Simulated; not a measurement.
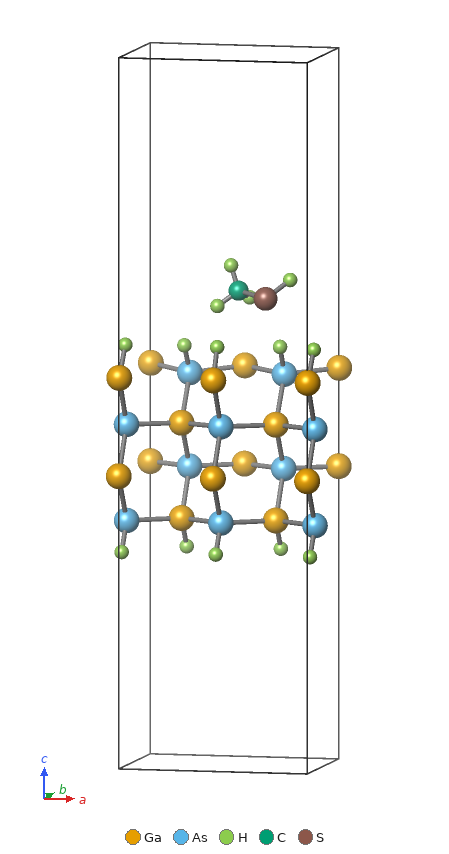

Ball-and-stick drawing of the structure, looking from the side at a slight tilt. The simulation cell is outlined; an atom on or near a face, edge or corner is repeated at each equivalent position. Finite groups of bonded atoms are drawn whole.

Ga$_{8}$As$_{8}$H$_{12}$CS, a = 8.03 Å, b = 5.68 Å, c = 29.68 Å, α = 90.00°, β = 90.00°, γ = 90.00°.

Method used: DFT PBE+D3(BJ), scalar-relativistic, plane waves, PAW. It ran with a kinetic-energy cutoff of 420 eV, 2×3×1 k-mesh, Gaussian smearing of 0.05 eV, no spin polarisation.

> What is the band gap, if any?

A semiconductor at this level, with a gap of 1.71 eV on the k-mesh (the true edges may lie between mesh points, so the gap can be somewhat smaller).

The structure was taken from a structure based on an entry of the Crystallography Open Database, from which, or from its relaxed cell, a slab was cut and an adsorbate added. Earlier steps of the study, as a rule a relaxation of our own, may have changed the cell and positions, so they can lie some per cent off the listed ones. A calculation with the program used it as input.

Run time: the PBE+D3(BJ) single point behind this (30 atoms in its input) took 61 s (wall time) on 4 threads of Intel Xeon at 2.5 GHz (Skylake/Cascade Lake), with a peak memory of 3.3 GiB. The host was shared with other jobs. The program was a development build.
